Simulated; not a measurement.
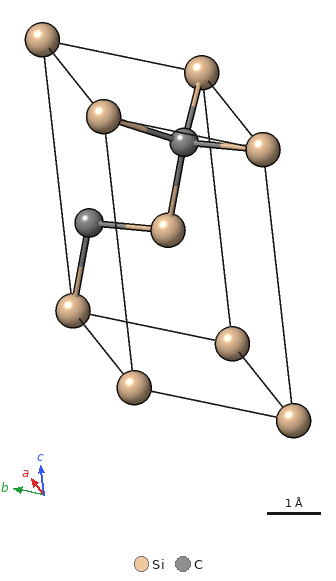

Phonons of solid SiC, at the zone centre of a doubled cell. Style: ball-and-stick. Shown: the cell of the calculation, from a free direction.

Theory: DFT PBE, scalar-relativistic, plane waves, PAW. Set-up: plane-wave cutoff 420 eV; k-point mesh 12 × 12 × 10; occupations gaussian; smearing width 0.05 eV; no spin polarisation.

Frequencies are those without the non-analytic (LO–TO) term.

Question: Give the spectrum at this point.

Answer: The calculation's cell holds 4 atoms, so there are 9 modes besides the translations, in 5 levels. No level is unstable.

```json
{"level": "1", "degeneracy": "2", "frequency (cm⁻¹)": "258", "origin": "zone boundary"}
{"level": "2", "degeneracy": "1", "frequency (cm⁻¹)": "601", "origin": "zone boundary"}
{"level": "3", "degeneracy": "2", "frequency (cm⁻¹)": "747", "origin": "zone boundary"}
{"level": "4", "degeneracy": "3", "frequency (cm⁻¹)": "775", "origin": "zone centre"}
{"level": "5", "degeneracy": "1", "frequency (cm⁻¹)": "813", "origin": "zone boundary"}
```

The displacement patterns (one member of each degenerate set):

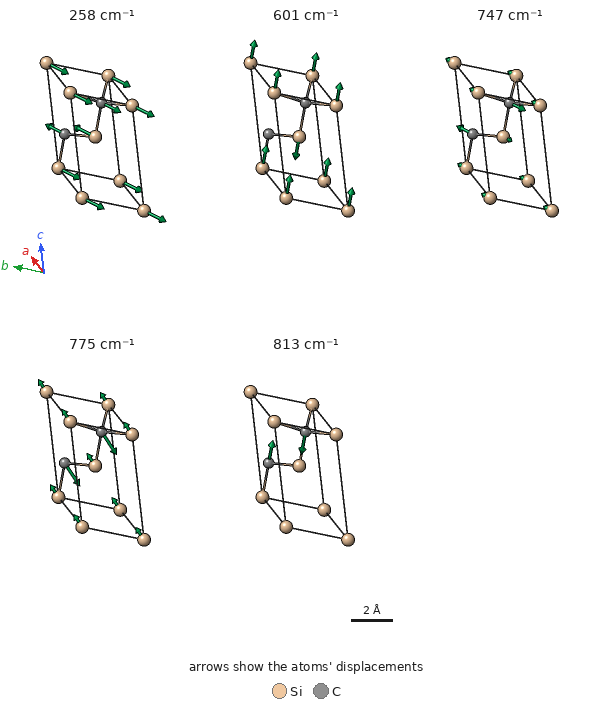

Timing: the PBE phonon run behind this needed 3.6 min of wall time on 2 threads of Arm Neoverse N1, with a peak memory of 0.77 GiB. Launch command: `dft run input.yaml --threads 2 --pin off --max-ram 5120MiB --backend cpu --events-out ev --progress --plain --runs-dir out`. The host was shared with other jobs. The program was a development build.
